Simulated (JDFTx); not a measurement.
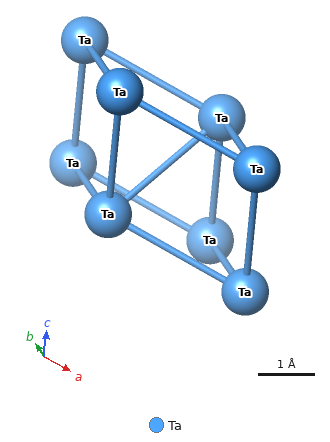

**Figure 1.** The structure as given in the input (ball-and-stick view of the cell of the calculation, seen slightly off an axis). An atom can appear more than once, as a periodic image.

## Ta: geometry relaxation (part 1 of 2)

- system: Ta (Im-3m, 1 atom in the cell)
- method: Kohn-Sham DFT of a periodic cell, PBE, unnamed-code-NC-PBE, no spin polarisation (JDFTx 1.7.0 (patched build))

The structure derives from an entry of the Crystallography Open Database.

The input:
```
include Ta.lattice
coords-type Lattice
include Ta.ionpos

ion-species pseudo/Ta.upf
elec-cutoff 37
elec-ex-corr gga-PBE
kpoint-folding 9 9 9
elec-smearing Fermi 0.0018374661
elec-n-bands 20
electronic-SCF nIterations 100 energyDiffThreshold 1e-09
electronic-minimize nIterations 30 energyDiffThreshold 1e-7
forces-output-coords Cartesian
lattice-minimize nIterations 40 energyDiffThreshold 1e-6

dump-name run.$VAR
dump End Ecomponents EigStats BandEigs Kpoints Forces Stress ElecDensity Dtot KEdensity
```

File Ta.lattice:
```
lattice \
   -3.1204669551     3.1204669551     3.1204669551 \
    3.1204669551    -3.1204669551     3.1204669551 \
    3.1204669551     3.1204669551    -3.1204669551
```

File Ta.ionpos:
```
ion Ta     0.0000000000     0.0000000000     0.0000000000 1
```

Machine: 1 thread of AMD EPYC (Zen 5), 32 GiB of memory available, shared host.

Launched with:
```bash
jdftx -c 1 -i Ta.in -o Ta.out
```

Output:
```
*************** JDFTx 1.7.0 (patched build) ***************

Input parsed successfully to the following command list (including defaults):
[... the input with its defaults ...]

---------- Setting up symmetries ----------

Found 48 point-group symmetries of the bravais lattice
Found 48 space-group symmetries with basis
Applied RMS atom displacement 0 bohrs to make symmetries exact.

---------- Initializing the Grid ----------
R =
[     -3.12047      3.12047      3.12047  ]
[      3.12047     -3.12047      3.12047  ]
[      3.12047      3.12047     -3.12047  ]
unit cell volume = 121.54
G =
[ 4.28637e-17    1.00677    1.00677  ]
[    1.00677 4.28637e-17    1.00677  ]
[    1.00677    1.00677 4.28637e-17  ]
Minimum fftbox size, Smin = [  32  32  32  ]
Chosen fftbox size, S = [  32  32  32  ]

---------- Exchange Correlation functional ----------
Initalized PBE GGA exchange.
Initalized PBE GGA correlation.

---------- Setting up pseudopotentials ----------
Width of ionic core gaussian charges (only for fluid interactions / plotting) set to 0

Reading pseudopotential file 'pseudo/Ta.upf':
  'Ta' pseudopotential, 'PBE' functional
  the unnamed code make-channels, of a published file: Generated using ONCVPSP code by D. R. Hamann

Initialized 1 species with 1 total atoms.

Folded 1 k-points by 9x9x9 to 729 k-points.

---------- Setting up k-points, bands, fillings ----------
Reduced to 35 k-points under symmetry.
Computing the number of bands and number of electrons
Calculating initial fillings.
nElectrons:  27.000000   nBands: 20   nStates: 35

----- Setting up reduced wavefunction bases (one per k-point) -----
average nbasis = 1306.465 , ideal nbasis = 1306.518

---------- Setting up ewald sum ----------
Optimum gaussian width for ewald sums = 1.948352 bohr.
Real space sum over 2197 unit cells with max indices [  6  6  6  ]
Reciprocal space sum over 2197 terms with max indices [  6  6  6  ]

---------- Allocating electronic variables ----------
Initializing wave functions:  linear combination of atomic orbitals
Note: number of bands (20) exceeds available atomic orbitals (17)
Ta pseudo-atom occupations:   s ( 2 2 )  p ( 6 )  d ( 3 )  f ( 14 )
	FillingsUpdate:  mu: +0.991450822  nElectrons: 27.000000
LCAOMinimize: Iter:   0  F: -263.0080218005051620  |grad|_K:  3.662e-04  alpha:  1.000e+00
	FillingsUpdate:  mu: +0.994140932  nElectrons: 27.000000
LCAOMinimize: Iter:   1  F: -263.0087128905050804  |grad|_K:  4.814e-06  alpha:  7.413e-01  linmin: -6.336e-02  cgtest:  4.241e-01
LCAOMinimize: Encountered beta<0, resetting CG.
	FillingsUpdate:  mu: +0.994157618  nElectrons: 27.000000
LCAOMinimize: Iter:   2  F: -263.0087130441918930  |grad|_K:  5.877e-07  alpha:  9.471e-01  linmin: -4.356e-04  cgtest:  2.970e-03
	FillingsUpdate:  mu: +0.994153548  nElectrons: 27.000000
LCAOMinimize: Iter:   3  F: -263.0087130461063225  |grad|_K:  1.419e-08  alpha:  7.920e-01  linmin: -2.207e-03  cgtest:  1.171e-02
LCAOMinimize: Converged (|Delta F|<1.000000e-06 for 2 iters).

--------- Lattice Minimization ---------

-------- Electronic minimization -----------
Will mix electronic density at each iteration.
	FillingsUpdate:  mu: +0.994153548  nElectrons: 27.000000
	FillingsUpdate:  mu: +0.988324215  nElectrons: 27.000000
SCF: Cycle:  0   F: -263.024074603368547   dF: -1.536e-02   |Residual|: 2.143e-02   |deigs|: 1.353e-01
	FillingsUpdate:  mu: +0.986411492  nElectrons: 27.000000
SCF: Cycle:  1   F: -263.024596245327189   dF: -5.216e-04   |Residual|: 8.713e-03   |deigs|: 6.150e-03
	FillingsUpdate:  mu: +0.985497990  nElectrons: 27.000000
SCF: Cycle:  2   F: -263.024639368406497   dF: -4.312e-05   |Residual|: 2.707e-03   |deigs|: 2.642e-03
	FillingsUpdate:  mu: +0.985470404  nElectrons: 27.000000
SCF: Cycle:  3   F: -263.024640418081276   dF: -1.050e-06   |Residual|: 3.919e-04   |deigs|: 1.841e-04
	FillingsUpdate:  mu: +0.985453256  nElectrons: 27.000000
SCF: Cycle:  4   F: -263.024640580691994   dF: -1.626e-07   |Residual|: 2.231e-04   |deigs|: 7.672e-05
	FillingsUpdate:  mu: +0.985447602  nElectrons: 27.000000
SCF: Cycle:  5   F: -263.024640601611679   dF: -2.092e-08   |Residual|: 1.287e-04   |deigs|: 4.336e-05
	FillingsUpdate:  mu: +0.985451460  nElectrons: 27.000000
SCF: Cycle:  6   F: -263.024640611806205   dF: -1.019e-08   |Residual|: 1.124e-05   |deigs|: 2.516e-05
	FillingsUpdate:  mu: +0.985451631  nElectrons: 27.000000
SCF: Cycle:  7   F: -263.024640612838596   dF: -1.032e-09   |Residual|: 4.554e-06   |deigs|: 2.434e-06
	FillingsUpdate:  mu: +0.985451767  nElectrons: 27.000000
SCF: Cycle:  8   F: -263.024640613060456   dF: -2.219e-10   |Residual|: 2.373e-06   |deigs|: 7.820e-07
	FillingsUpdate:  mu: +0.985451632  nElectrons: 27.000000
SCF: Cycle:  9   F: -263.024640613112638   dF: -5.218e-11   |Residual|: 1.386e-06   |deigs|: 8.352e-07
SCF: Converged (|Delta E|<1.000000e-09 for 2 iters).

Setting wave functions to eigenvectors of Hamiltonian
WARNING: the partial cores' own exchange and correlation, taken off the total, pulls at atoms by up to 1.6e-32 Eh/a0
   and adds 36.310 GPa to the pressure: cores overlap, or the grid is coarse for them. See exc-core.
# Lattice vectors:
R =
[     -3.12047      3.12047      3.12047  ]
[      3.12047     -3.12047      3.12047  ]
[      3.12047      3.12047     -3.12047  ]
unit cell volume = 121.54

# Strain tensor in Cartesian coordinates:
[            0            0            0  ]
[            0            0            0  ]
[            0            0            0  ]

# Stress tensor in Cartesian coordinates [Eh/a0^3]:
[  -0.00133721            0            0  ]
[            0  -0.00133721            0  ]
[            0            0  -0.00133721  ]

# Ionic positions in lattice coordinates:
ion Ta   0.000000000000000   0.000000000000000   0.000000000000000 1

# Forces in Cartesian coordinates:
force Ta   0.000000000000000  -0.000000000000000  -0.000000000000000 1

# Energy components:
   Eewald =     -212.5484120538281445
       EH =       65.5347175419903181
     Eloc =     -170.0014016113465516
      Enl =      -60.8543613697999675
      Exc =      -49.2464832705905167
 Exc_core =       33.4299907672858723
       KE =      130.6619876927233292
-------------------------------------
     Etot =     -263.0239623035656678
       TS =        0.0006783095469463
-------------------------------------
        F =     -263.0246406131126378

LatticeMinimize: Iter:   0  F: -263.024640613112638  |grad|_K:  5.683e-02

#--- Lowdin population analysis ---
# oxidation-state Ta +0.082

-------- Electronic minimization -----------
Will mix electronic density at each iteration.
	FillingsUpdate:  mu: +0.985451632  nElectrons: 27.000000
	FillingsUpdate:  mu: +0.964339244  nElectrons: 27.000000
SCF: Cycle:  0   F: -263.026201592616701   dF: -1.751e-04   |Residual|: 3.716e-03   |deigs|: 6.667e-05
	FillingsUpdate:  mu: +0.964192074  nElectrons: 27.000000
SCF: Cycle:  1   F: -263.026203262951867   dF: -1.670e-06   |Residual|: 1.747e-03   |deigs|: 3.044e-04
	FillingsUpdate:  mu: +0.964071971  nElectrons: 27.000000
SCF: Cycle:  2   F: -263.026203716373573   dF: -4.534e-07   |Residual|: 2.257e-04   |deigs|: 2.351e-04
	FillingsUpdate:  mu: +0.964075287  nElectrons: 27.000000
SCF: Cycle:  3   F: -263.026203729134920   dF: -1.276e-08   |Residual|: 7.745e-05   |deigs|: 3.884e-06
	FillingsUpdate:  mu: +0.964070946  nElectrons: 27.000000
SCF: Cycle:  4   F: -263.026203731732721   dF: -2.598e-09   |Residual|: 1.691e-05   |deigs|: 1.261e-05
	FillingsUpdate:  mu: +0.964071375  nElectrons: 27.000000
SCF: Cycle:  5   F: -263.026203732138242   dF: -4.055e-10   |Residual|: 5.082e-06   |deigs|: 5.384e-07
	FillingsUpdate:  mu: +0.964071239  nElectrons: 27.000000
SCF: Cycle:  6   F: -263.026203732219983   dF: -8.174e-11   |Residual|: 2.772e-06   |deigs|: 7.316e-07
SCF: Converged (|Delta E|<1.000000e-09 for 2 iters).

Setting wave functions to eigenvectors of Hamiltonian
# Lattice vectors:
R =
[     -3.14114      3.14114      3.14114  ]
[      3.14114     -3.14114      3.14114  ]
[      3.14114      3.14114     -3.14114  ]
unit cell volume = 123.971

# Strain tensor in Cartesian coordinates:
[   0.00662379            0            0  ]
[            0   0.00662379            0  ]
[            0            0   0.00662379  ]

# Stress tensor in Cartesian coordinates [Eh/a0^3]:
[  0.000568673            0            0  ]
[            0  0.000568673            0  ]
[            0            0  0.000568673  ]

# Ionic positions in lattice coordinates:
ion Ta   0.000000000000000   0.000000000000000   0.000000000000000 1

# Forces in Cartesian coordinates:
force Ta  -0.000000000000000  -0.000000000000000  -0.000000000000000 1

# Energy components:
   Eewald =     -211.1497997965866489
       EH =       66.3123689103757670
     Eloc =     -172.1552090692567845
      Enl =      -60.8682801085560854
      Exc =      -49.2343686569425856
 Exc_core =       33.4285294209029900
       KE =      130.6412550106958292
-------------------------------------
     Etot =     -263.0255042893675181
       TS =        0.0006994428524461
-------------------------------------
        F =     -263.0262037322199831

LatticeMinimize: Iter:   1  F: -263.026203732219983  |grad|_K:  2.465e-02  alpha:  1.000e+00  linmin:  1.000e+00

#--- Lowdin population analysis ---
# oxidation-state Ta +0.088

-------- Electronic minimization -----------
Will mix electronic density at each iteration.
	FillingsUpdate:  mu: +0.964071239  nElectrons: 27.000000
	FillingsUpdate:  mu: +0.970202192  nElectrons: 27.000000
SCF: Cycle:  0   F: -263.026435308313978   dF: -1.542e-05   |Residual|: 1.098e-03   |deigs|: 6.000e-06
	FillingsUpdate:  mu: +0.970243887  nElectrons: 27.000000
SCF: Cycle:  1   F: -263.026435430064396   dF: -1.218e-07   |Residual|: 5.235e-04   |deigs|: 8.257e-05
	FillingsUpdate:  mu: +0.970280114  nElectrons: 27.000000
SCF: Cycle:  2   F: -263.026435485839897   dF: -5.578e-08   |Residual|: 8.203e-05   |deigs|: 6.940e-05
	FillingsUpdate:  mu: +0.970278573  nElectrons: 27.000000
SCF: Cycle:  3   F: -263.026435487791275   dF: -1.951e-09   |Residual|: 4.941e-05   |deigs|: 2.446e-06
	FillingsUpdate:  mu: +0.970279481  nElectrons: 27.000000
SCF: Cycle:  4   F: -263.026435488051050   dF: -2.598e-10   |Residual|: 9.520e-06   |deigs|: 4.579e-06
	FillingsUpdate:  mu: +0.970279141  nElectrons: 27.000000
SCF: Cycle:  5   F: -263.026435488097775   dF: -4.673e-11   |Residual|: 2.736e-06   |deigs|: 8.286e-07
SCF: Converged (|Delta E|<1.000000e-09 for 2 iters).

Setting wave functions to eigenvectors of Hamiltonian
# Lattice vectors:
R =
[     -3.13509      3.13509      3.13509  ]
[      3.13509     -3.13509      3.13509  ]
[      3.13509      3.13509     -3.13509  ]
unit cell volume = 123.256

# Strain tensor in Cartesian coordinates:
[   0.00468542            0            0  ]
[            0   0.00468542            0  ]
[            0            0   0.00468542  ]

# Stress tensor in Cartesian coordinates [Eh/a0^3]:
[ -0.000444257            0            0  ]
[            0 -0.000444257            0  ]
[            0            0 -0.000444257  ]

# Ionic positions in lattice coordinates:
ion Ta   0.000000000000000   0.000000000000000   0.000000000000000 1

# Forces in Cartesian coordinates:
force Ta  -0.000000000000000   0.000000000000000   0.000000000000000 1

# Energy components:
   Eewald =     -211.5571781826109827
       EH =       66.0853573747317284
     Eloc =     -171.5273238811190311
      Enl =      -60.8642027042338114
      Exc =      -49.2378829904923805
 Exc_core =       33.4282980040336355
       KE =      130.6471928398658520
-------------------------------------
     Etot =     -263.0257395398249969
       TS =        0.0006959482727667
-------------------------------------
        F =     -263.0264354880977749

LatticeMinimize: Iter:   2  F: -263.026435488097775  |grad|_K:  1.915e-02  alpha:  1.000e+00  linmin:  1.000e+00

#--- Lowdin population analysis ---
# oxidation-state Ta +0.086

-------- Electronic minimization -----------
Will mix electronic density at each iteration.
	FillingsUpdate:  mu: +0.970279141  nElectrons: 27.000000
	FillingsUpdate:  mu: +0.967714768  nElectrons: 27.000000
SCF: Cycle:  0   F: -263.026426978839481   dF: -2.660e-06   |Residual|: 4.556e-04   |deigs|: 1.033e-06
	FillingsUpdate:  mu: +0.967697158  nElectrons: 27.000000
SCF: Cycle:  1   F: -263.026427009796123   dF: -3.096e-08   |Residual|: 2.177e-04   |deigs|: 3.553e-05
	FillingsUpdate:  mu: +0.967682093  nElectrons: 27.000000
SCF: Cycle:  2   F: -263.026427019741391   dF: -9.945e-09   |Residual|: 3.145e-05   |deigs|: 2.903e-05
	FillingsUpdate:  mu: +0.967683025  nElectrons: 27.000000
SCF: Cycle:  3   F: -263.026427020130711   dF: -3.893e-10   |Residual|: 1.332e-05   |deigs|: 1.703e-06
	FillingsUpdate:  mu: +0.967682622  nElectrons: 27.000000
SCF: Cycle:  4   F: -263.026427020184826   dF: -5.411e-11   |Residual|: 1.297e-06   |deigs|: 1.285e-06
SCF: Converged (|Delta E|<1.000000e-09 for 2 iters).

Setting wave functions to eigenvectors of Hamiltonian
LatticeMinimize: 	Wolfe criterion not satisfied: alpha: 1  (E-E0)/|gdotd0|: 0.0640016  gdotd/gdotd0: -1.15099 (taking cubic step)
```
